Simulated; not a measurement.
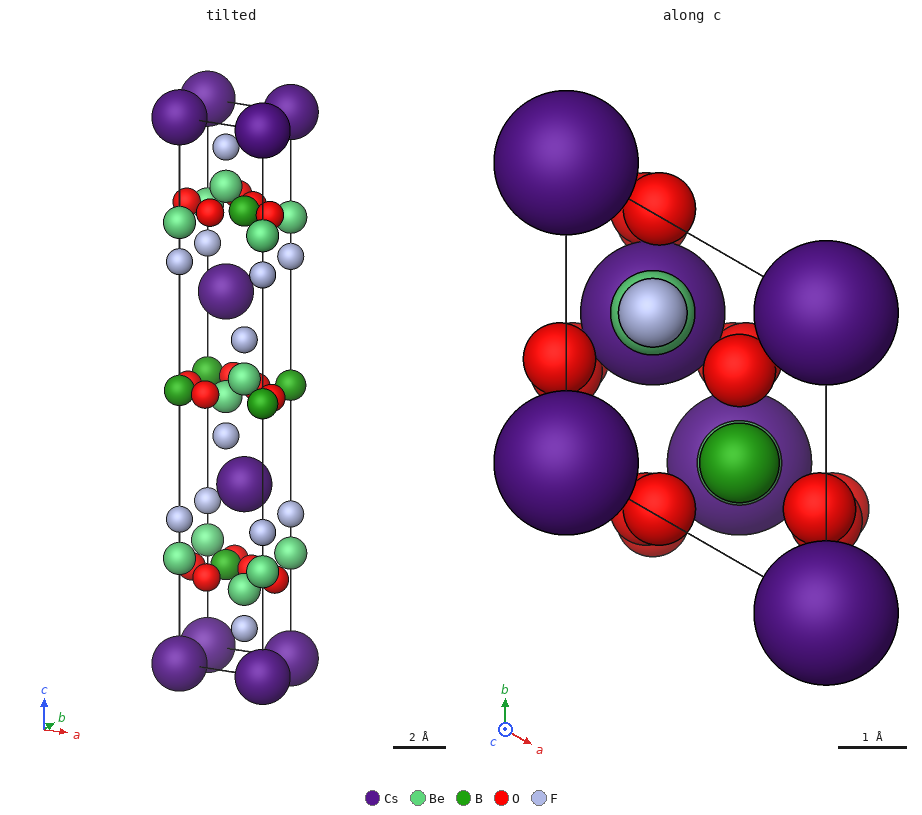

Spheres-only drawing of the structure, looking slightly off an axis and along the c axis. The parallelepiped is the conventional unit cell.

CsBe2BO3F2, space group R32 (No. 155), a = 4.459 Å, b = 4.459 Å, c = 21.345 Å, α = 90.00°, β = 90.00°, γ = 120.00°. Origin of the cell: a structure as deposited in the Crystallography Open Database. Earlier steps of the study may have refined or changed the cell and positions. It went into a calculation with the program.

This one geometry was computed with an electronic-structure code (DFT, plane waves, PAW) at five levels of theory: PBE0, PBE, r2SCAN, PBE with spin-orbit coupling and HSE06. It was relaxed beforehand with r2SCAN.

Which level gives the highest pressure at this volume, and what does that say about its equilibrium volume?

Highest: PBE (2.8 GPa) and PBE with spin-orbit coupling (2.8 GPa), which points to the largest equilibrium volume. Lowest, with the smallest volume: PBE0 (0.0 GPa), r2SCAN (0.0 GPa) and HSE06 (0.0 GPa). Levels within 0.5 GPa of each other can't be told apart.

How does the band gap change with the level of theory?

PBE with spin-orbit coupling: a gap of 6.12 eV, indirect; PBE: a gap of 6.13 eV, indirect; r2SCAN: a gap of 6.68 eV, indirect; HSE06: a gap of 7.83 eV, indirect; PBE0: a gap of 8.59 eV, indirect.

Collect the results in a table.

| level | cutoff (eV) | k-mesh of the run's cell | gap (eV) | pressure (GPa) |
| --- | --- | --- | --- | --- |
| PBE0 | 420 | 4×4×4 | 8.59 | 0.0 |
| PBE | 420 | 6×6×6 | 6.13 | 2.8 |
| r2SCAN | 500 | 6×6×6 | 6.68 | 0.0 |
| PBE with spin-orbit coupling | 420 | 6×6×6 | 6.12 | 2.8 |
| HSE06 | 420 | 4×4×4 | 7.83 | 0.0 |

Gaps are taken on the k-mesh or band path of each run.

Cost: 5 timed runs behind this (inputs of 9 atoms) took 8.8 to 77 s of wall time each (median 23 s), on 2 threads of AMD EPYC 7R13 (Zen 3), plus one NVIDIA H100 GPU for 3 of the runs. For example: PBE band structure, 8.8 s on 2 threads; r2SCAN single point, 11 s on 2 threads; PBE0 single point, 47 s on one NVIDIA H100 GPU, with 2 threads; HSE06 single point, 77 s on one NVIDIA H100 GPU, with 2 threads. The times give a sense of scale, and aren't a controlled comparison. The hosts were shared with other jobs. The program was a development build.
